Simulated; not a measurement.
# Run report: NbN, single-point calculation (part 3 of 3)

The same run, continued: NbN (Fm-3m, 2 atoms in the cell); DFT PBE+U, scalar-relativistic, plane waves, PAW, Ueff = 3 eV on Nb atom 1 d, spin-polarised; cutoff 420 eV, 7×7×7 k-mesh, Gaussian smearing of 0.05 eV, collinear spins. The structure derives from an entry of the Crystallography Open Database. It belongs to a series of runs on one base structure; here: natural orbitals of the symmetric run, filled by rank.

Geometry of the input (Å; fractional positions):
```
0.0000  2.1945  2.1945
2.1945  0.0000  2.1945
2.1945  2.1945  0.0000
Nb 0.5000  0.5000  0.5000
N  0.0000  0.0000  0.0000
```

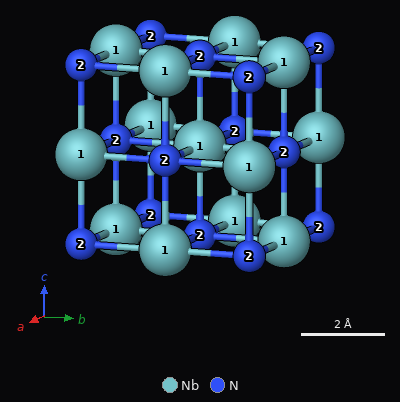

Fig. 1: The structure as given in the input (ball-and-stick view of the cell 4 times as large as that of the calculation, set on its symmetry axes, seen slightly off an axis; atoms are numbered from 1 in the order of the input).

Log, continued
```
Absolute magnetization: 0.0237 μB (∫|ρ↑−ρ↓|, with the PAW one-centre terms)
Spin contamination: 0.0053 ħ² per cell (⟨S²⟩ above its minimum at these occupations)
Per-site moments (μB) at R_I (Å): [(0.00019046420477720116, 0.9052315511250002), (-8.885096506140756e-5, 0.9052315511250002)]
Free energy (F): -4934.697873 eV
Harris-Foulkes:  -4934.697873 eV  (|F-HF|=0.00e0)
Internal energy: -4934.695146 eV  (E = F + TS)
E sigma→0 (E₀):  -4934.696509 eV
Entropy (-TS):   -0.002727 eV (-1.363 meV/atom)
Fermi energy:    20.702720 eV
--- Per-component energies (eV) ---
  E_band       = -8.013809
  E_kinetic    = 529.422227
  E_local      = -719.747970  (includes V_loc(G=0)·N_el)
  E_nonlocal   = 163.566825
  E_hartree    = 217.693653
  E_xc         = -237.579603
  E_vxc        = -292.066976  (∫ρ·V_xc dr)
  E_hubbard    = 3.498071  (on-site DFT+U / exact-exchange correction)
  E_vhub       = 1.144084  (the Hubbard potential's part of the band-sum identity)
  E_paw        = -3200.060622  (= ΣΔE_a)
  E_vpaw       = -125.719387  (= ΣTr[D̂ρ^β])
  E_aug_tail   = 0.000100  (compensation charges beyond the density's cutoff)
  E_ewald      = -1691.487828
  E_smearing   = -0.002727  (= −TS)
  E_closure    = 0.000000  (closes the sum)
  Σ components = -4934.697873   (vs F -4934.697873, Δ=0.00e0)
--- Specified on-site occupations, and those of the state reported ---
  electrons in the specified blocks: 2.1000 specified, 3.9014 found
  site 0 (l=d) ↑: largest change of an orbital's occupation 0.5197; electrons 2.0000 specified, 1.9509 found; spectral distance 0.9374
  site 0 (l=d) ↓: largest change of an orbital's occupation 0.4344; electrons 0.1000 specified, 1.9505 found; spectral distance 0.8417
--- Forces (eV/Å), atoms counted from 1 ---
  atom   1  Nb     0.00000000     0.00000000    -0.00000000
  atom   2  N     -0.00000000     0.00000000     0.00000000
  max |Σ_I F_I| component: 2.39e-29 eV/Å
--- Stress (GPa, compression-positive) ---
        9.042278       0.000000       0.000000
        0.000000       9.007998       0.000000
        0.000000       0.000000       9.042278
  P = ⅓ Tr σ = 9.0309 GPa (90.309 kbar)
--- Band table (eV; the first three rows and the last of 80) ---
  k-point 0 ↑: bands = ["-35.8375", "-11.4946", "-11.4864", "-11.4864", "3.1340", "17.4521", "17.4521", "17.4533", "18.7352", "18.7352", "18.7948", "21.0457", "21.0540", "23.9718"]
  k-point 1 ↑: bands = ["-35.8116", "-11.7024", "-11.5093", "-11.5040", "3.5656", "15.7285", "16.2311", "16.2362", "19.3500", "19.3830", "19.5226", "22.6196", "22.6265", "25.0510"]
  k-point 2 ↑: bands = ["-35.7515", "-12.1558", "-11.5484", "-11.5431", "4.5934", "13.4175", "14.7688", "14.7749", "20.5697", "20.6555", "20.6949", "25.3165", "25.3224", "26.5641"]
  k-point 39 ↓: bands = ["-35.6493", "-12.3061", "-11.9232", "-11.8000", "4.2613", "14.9083", "14.9145", "16.1062", "17.5850", "23.3006", "23.3586", "23.8799", "25.1588", "30.5044"]
Occupation matrices written to [file]
--- Löwdin populations: 2 sites ---
  site symbol       q [e]    m [muB]
     0     Nb     12.2654     0.0003
     1      N      5.6666    -0.0001
  spilling = 0.003776 (of n_electrons = 18.000000)
--- Occupation matrices: 1 shell (run DFT+U table (all-electron-ortho-atomic); ε = 1.65e-4) ---
  Nb0 d_4D: site group Oh (m-3m)
  Nb0 d_4D up     Tr n = 1.9509  λ = 0.306 0.306 0.438 0.450 0.450  [x2-y2 0.75 (Eg 1.00) Eg(1.00) | z2 0.75 (Eg 1.00) Eg(1.00) | xz 1.00 (T2g 1.00) T2g(1.00) | 2× yz 0.50 (T2g 1.00) T2g(1.00)]
  Nb0 d_4D dn     Tr n = 1.9505  λ = 0.306 0.306 0.442 0.442 0.454  [z2 0.75 (Eg 1.00) Eg(1.00) | x2-y2 0.75 (Eg 1.00) Eg(1.00) | 2× yz 0.50 (T2g 1.00) T2g(1.00) | xz 1.00 (T2g 1.00) T2g(1.00)]
  specified occupation → Nb0 d_4D up: matrix, ‖Δ‖_F = 0.9374, Tr Δ = +0.0491, displaced = 1.0149, d_λ = 0.9374; orbital distance = 0.0000
  specified occupation → Nb0 d_4D dn: matrix, ‖Δ‖_F = 0.8417, Tr Δ = -1.8505, displaced = 0.9253, d_λ = 0.8417; orbital distance = 0.0000
  Tr n, λ and their labels are of the run-group-symmetrised matrices; stabiliser: 16 of 96 elements of G0×{1,Θ} (closed), max defect 1.1e-15 at τ = 3.5e-5
```

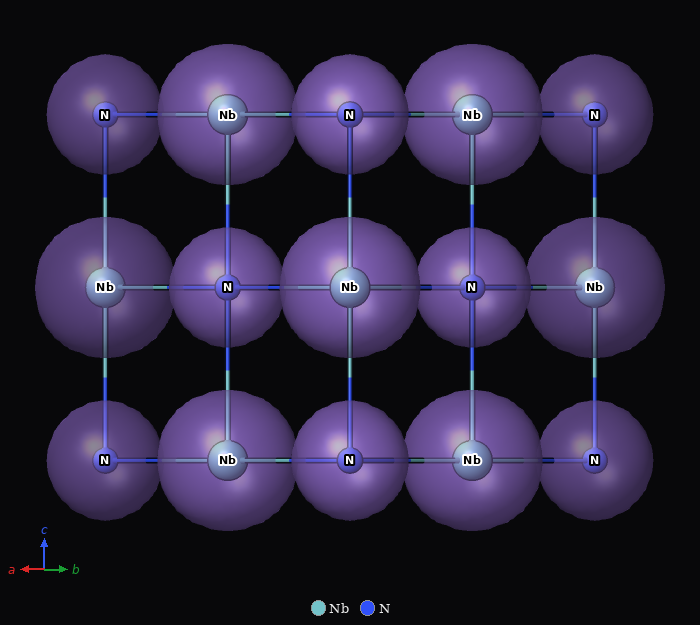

Fig. 2: Isosurface of the valence charge density (pseudo) at 1 e/Å³ (purple), seen along [110]. Sticks mark near contacts. The outline is the cell set on symmetry axes. At this value the density breaks into separate islands; it holds about 65 % of the electrons treated as valence (semicore included). It is pinched off along the Nb–N (2.19 Å) contacts. On the grid the lowest density along these lines, outside the cores, is 0.54 e/Å³ (Nb–N, 2.19 Å). The plotted fields are those of the smooth pseudo-waves, so they aren't physical inside the PAW spheres.

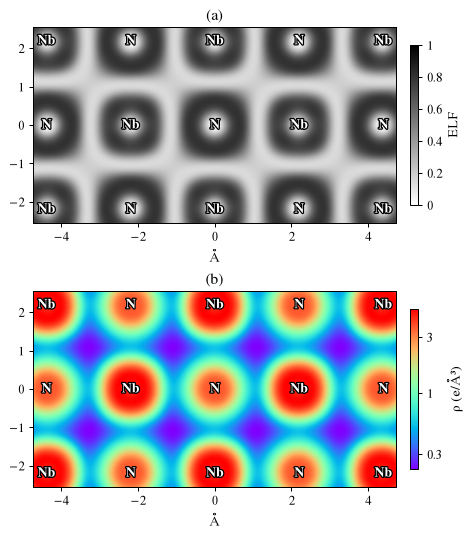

Fig. 3: (a) ELF; (b) valence charge density (pseudo) on the (010) plane of the conventional cell. The plane passes through Nb and N nuclei. Nb–N (2.19 Å): ρ at the midpoint is about 0.54 e/Å³; the ELF is about 0.15 at the midpoint; no shared pair; the contact is polar. Away from the nuclei the density in this plane falls to 0.22 e/Å³ at its lowest. The strong features right at Nb lie inside the PAW spheres (semicore, d or f shells) and say nothing about bonding.

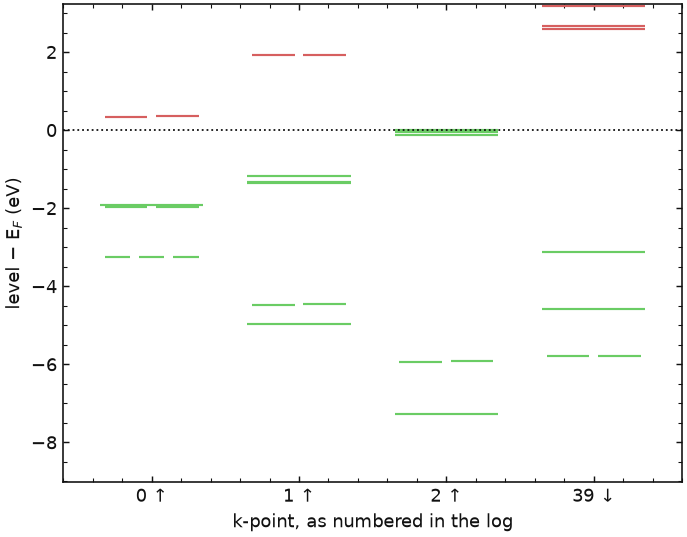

Fig. 4: Kohn–Sham levels near the Fermi level (dotted) at the few k-points that the log prints; levels within 0.02 eV of each other stand side by side. The system is metallic on the full mesh.

Timing: the run behind this (2 atoms in its input) took 11 s on 2 threads of Arm Neoverse N1, with a peak memory of 0.29 GiB. The command was `dft run input.yaml --threads 2 --pin off --max-ram 3072MiB --backend cpu --events-out ev --progress --plain --runs-dir out`. The host was shared, and the program was a development build.
